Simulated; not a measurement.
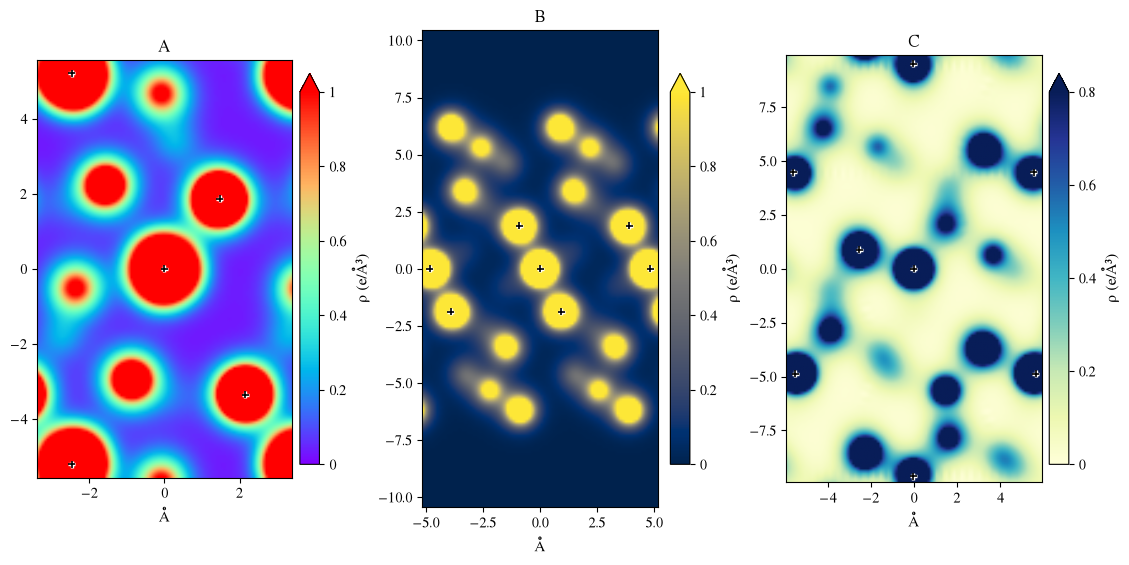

The valence charge density (pseudo) of 3 systems, each on a plane through atoms (crosses mark nuclei in the plane).

All numbers below come from DFT PBE, scalar-relativistic, plane waves, PAW.

System 1: SnO₂ (slab), the (010) plane of the calculation cell, a cut from vacuum to vacuum. 

```cif
data_structure
_symmetry_space_group_name_H-M 'P 1'
_symmetry_Int_Tables_number 1
_cell_length_a 4.8274
_cell_length_b 5.8128
_cell_length_c 27.4052
_cell_angle_alpha 90.000
_cell_angle_beta 90.000
_cell_angle_gamma 90.000
_cell_volume 769.02
loop_
_atom_site_label
_atom_site_type_symbol
_atom_site_fract_x
_atom_site_fract_y
_atom_site_fract_z
_atom_site_occupancy
O1 O 0.18397 0.98306 0.27223 1
O2 O 0.31603 0.48306 0.27223 1
Sn1 Sn 0.04156 0.70048 0.30511 1
Sn2 Sn 0.45844 0.20048 0.30511 1
O3 O 0.68904 0.90447 0.33069 1
O4 O 0.81096 0.40447 0.33069 1
O5 O 0.19274 0.67065 0.37460 1
O6 O 0.30726 0.17065 0.37460 1
Sn3 Sn 0.99210 0.37885 0.40154 1
Sn4 Sn 0.50790 0.87885 0.40154 1
O7 O 0.69058 0.58810 0.43148 1
O8 O 0.80942 0.08810 0.43148 1
O9 O 0.18619 0.36135 0.47033 1
O10 O 0.31381 0.86135 0.47033 1
Sn5 Sn 0.00000 0.06907 0.50000 1
Sn6 Sn 0.50000 0.56907 0.50000 1
O11 O 0.68619 0.27678 0.52967 1
O12 O 0.81381 0.77678 0.52967 1
O13 O 0.19058 0.05004 0.56852 1
O14 O 0.30942 0.55004 0.56852 1
Sn7 Sn 0.00790 0.75929 0.59846 1
Sn8 Sn 0.49210 0.25929 0.59846 1
O15 O 0.69274 0.96749 0.62540 1
O16 O 0.80726 0.46749 0.62540 1
O17 O 0.18904 0.73367 0.66931 1
O18 O 0.31096 0.23367 0.66931 1
Sn9 Sn 0.95844 0.43766 0.69489 1
Sn10 Sn 0.54156 0.93766 0.69489 1
O19 O 0.68397 0.65508 0.72777 1
O20 O 0.81603 0.15508 0.72777 1
```

System 2: LaYO₃, the (011) plane of the conventional cell. Space group Pnma; a structure from a database of computed crystals, not necessarily the ambient phase.

```
La Y O
1.0
     6.10790    0.00000    0.00000
     0.00000    8.59367    0.00000
     0.00000    0.00000    5.90402
La Y O
4 4 12
Cartesian
  2.7632 2.1484 5.8087
  0.2908 6.4453 2.8567
  5.8171 2.1484 3.0474
  3.3447 6.4453 0.0953
  0.0000 0.0000 0.0000
  3.0539 0.0000 2.9520
  3.0539 4.2968 2.9520
  0.0000 4.2968 0.0000
  1.1859 0.6038 4.0887
  1.8680 7.9899 1.1367
  4.2399 3.6930 4.7673
  4.9220 4.9006 1.8153
  4.9220 7.9899 1.8153
  4.2399 0.6038 4.7673
  1.8680 4.9006 1.1367
  1.1859 3.6930 4.0887
  0.3734 2.1484 0.7744
  2.6805 6.4453 3.7264
  3.4274 2.1484 2.1776
  5.7345 6.4453 5.1296
```

System 3: Cd₁₀Ge₁₀As₁₉ (cell with a defect), the (110) plane of the calculation cell. Computed without spin polarisation.

### Which map belongs to which system?

Panel A is system 2, LaYO₃: the plane holds La and O. La–O (2.38 Å): ρ is about 0.5 e/Å³ halfway. Panel B is system 1, SnO₂: the plane holds O and Sn. Sn–O (2.09 Å): the density is about 0.62 e/Å³ at the midpoint. Panel C is system 3, Cd₁₀Ge₁₀As₁₉: the plane holds Cd, Ge and As.

Wall time of the runs: PBE cell relaxation (20 atoms), 63 s on 8 threads; PBE relaxation (2 runs, 30 to 39 atoms), 8.5 to 8.6 min each on 4 to 8 threads. They ran on AMD EPYC 7R43 (Zen 3) or Intel Xeon Platinum 8488C (Sapphire Rapids). Launch command of the longest: `dft run input.yaml --threads 8 --pin off --max-ram 22528MiB --backend cpu --events-out ev --progress --plain --runs-dir out`. This isn't a like-for-like benchmark. The hosts were shared, so the times are rough. The program was a development build.
